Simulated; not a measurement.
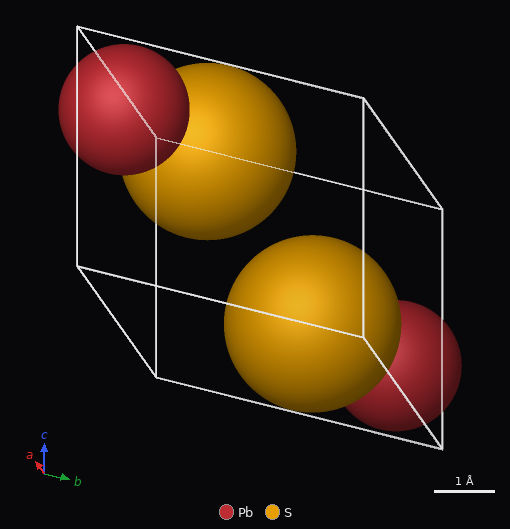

Crystal structure, space-filling style, seen from a general direction. The outline marks the simulation cell.

Full input:
```yaml
crystal:
  lattice:
    - [2.063748414, -5.8692756716, 0.0]
    - [2.063748414, 5.8692756716, 0.0]
    - [0.0, 0.0, 4.260442367]
  atoms:
    - { symbol: Pb, position: [0.8722772603, 0.1277227397, 0.75] }
    - { symbol: Pb, position: [0.1277227397, 0.8722772603, 0.25] }
    - { symbol: S, position: [0.6436799884, 0.3563200116, 0.75] }
    - { symbol: S, position: [0.3563200116, 0.6436799884, 0.25] }
kpoints:
  mp_grid: { grid: [4, 4, 4] }
hamiltonian:
  xc: pbe
scf:
  occupations: { method: fixed }
gw:
  n_empty_bands: 764
  ecut_chi: 220
  qp_bands: [v2, c2]
  qp_kpoints: band_edges
  screening: { model: contour_deformation }
```

Level of theory and settings: unnamed code, G0W0 on PBE, plane waves, PAW, a kinetic-energy cutoff of 420 eV, a 4×4×4 mesh of k-points, no spin polarisation.

Metal, semiconductor or insulator?

Answer. A semiconductor with a GW gap of 1.73 eV on the k-mesh; by the Kohn–Sham levels that the GW step starts from, with a gap of 1.26 eV, indirect; the smallest direct gap is 1.66 eV.

The model was built from a structure listed in the Materials Project. Earlier steps of the study may have refined or changed the cell and positions. It was the input of a calculation with the program.

Timing: the run behind this (4 atoms in its input) took 2 min on one NVIDIA H100 GPU, with 4 threads of AMD EPYC 7R13 (Zen 3). The host was shared with other jobs. The program was a development build.
